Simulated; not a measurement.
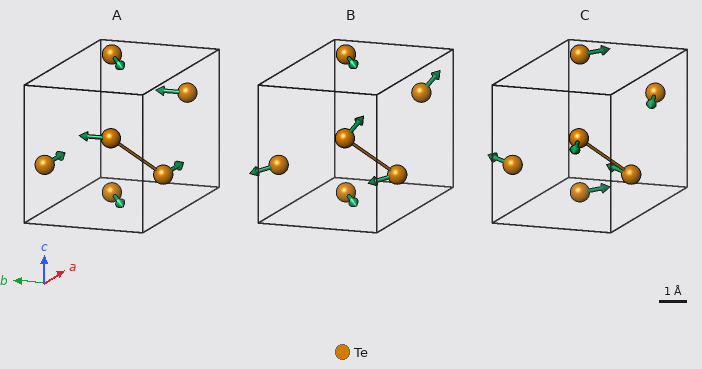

Modes of solid Te, space group P3₁21 (No. 152), at the zone centre (one member of each degenerate set). Displacements are drawn as green arrows; their common scale and sign are arbitrary. The picture is a ball-and-stick view of the cell of the calculation, seen from a free direction.

Computed with DFT PBE, scalar-relativistic, plane waves, PAW.

Frequencies are those without the non-analytic (LO–TO) term.

Q: Which are infrared-active and which Raman-active?

A: A is A₁, Raman-active by symmetry (108 cm⁻¹). B is E, infrared- and Raman-active by symmetry (81 cm⁻¹). C is A₂, infrared-active by symmetry (84 cm⁻¹).

The PBE phonon run behind this took 4 min on one thread of Intel Xeon Platinum 8375C (Ice Lake), with a peak memory of 2.1 GiB. The host was shared with other jobs. The program was a development build.
